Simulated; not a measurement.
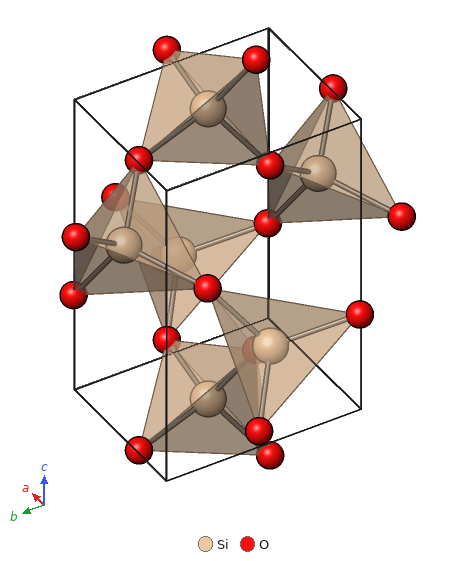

View from a general direction, drawn as a polyhedral model. The wireframe shows the conventional unit cell. Some neighbours outside the box are added.

SiO2, space group P3_221 (No. 154), a = 5.16 Å, b = 5.16 Å, c = 5.42 Å, α = 90.00°, β = 90.00°, γ = 120.00°.

Level of theory and settings: unnamed code, DFT PBE+D3(BJ), scalar-relativistic, plane waves, PAW, a kinetic-energy cutoff of 420 eV, 6×6×4 k-mesh, Gaussian smearing of 0.05 eV, no spin polarisation.

Q: Classify it as metallic or gapped, with the value.

A: An insulator at this level, with a gap of 4.94 eV on the k-mesh (the true edges may lie between mesh points, so the gap can be somewhat smaller).

Q: What is the pressure at this volume?

A: The computed pressure is -14.9 GPa (stretched: it would shrink). The stress isn't hydrostatic: its largest component is 17.0 GPa in size.

Its origin is a structure as deposited in the Crystallography Open Database. The cell was then strained or its atoms displaced on purpose. A calculation with the program used it as input.

At this level of theory the cell isn't at rest (stretched, at -15 GPa and forces up to 1.1 eV/Å), so its distances can differ from those at equilibrium, the more so the softer the solid.

Timing: the PBE+D3(BJ) single point behind this (9 atoms in its input) needed 1.9 s on 2 threads of Intel Xeon 6975P-C (Granite Rapids), with a peak memory of 0.43 GiB. Launch command: `dft run input.yaml --threads 2 --pin off --max-ram 5120MiB --backend cpu --events-out ev --progress --plain --runs-dir out`. The host was shared, so the time is rough. The program was a development build.
